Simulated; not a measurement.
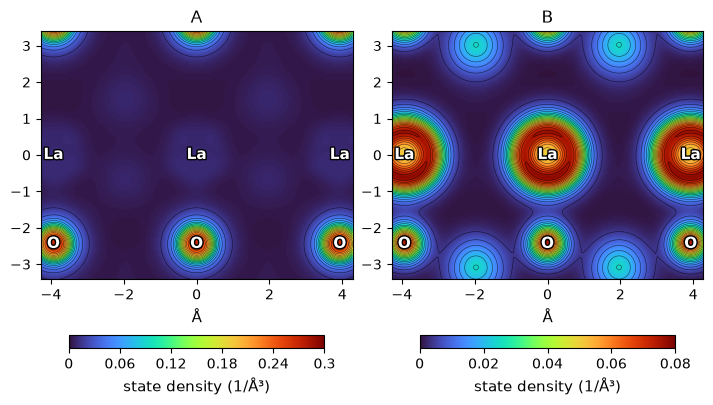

La2O3: densities of the states in two energy windows, on the (010) plane of the conventional cell.

Space group P-3m1. The cell comes from a database of computed structures, not from a measurement.

All numbers below come from DFT PBE, scalar-relativistic, plane waves, PAW.

The plotted fields are those of the smooth pseudo-waves, so they aren't physical inside the PAW spheres.

```xyz
5
Lattice="3.9308 0.0000 0.0000 -1.9654 3.4042 0.0000 0.0000 0.0000 6.1120" Properties=species:S:1:pos:R:3 pbc="T T T"
La    1.9654    1.1347    4.6069
La    0.0000    2.2694    1.5050
O     1.9654    1.1347    2.1643
O     0.0000    2.2694    3.9476
O     0.0000    0.0000    0.0000
```

**Match the panels to the energy ranges (zero at the valence-band maximum): −13.9 to −11.3 eV and −3.0 to 0.0 eV.**

Panel A: −3.0 to 0.0 eV, the whole upper valence band, mainly O 2p (80 %) and La 5d (15 %).
Panel B: −13.9 to −11.3 eV, a separate group of bands, mainly La 5p (85 %) and O 2s (10 %).
The characters are Löwdin shares on a minimal set of atomic orbitals.

The run took 7.5 s on 2 threads of Intel(R) Xeon(R) Processor @ 2.50GHz (Skylake/Cascade Lake) (shared host), peak memory 0.42 GiB.
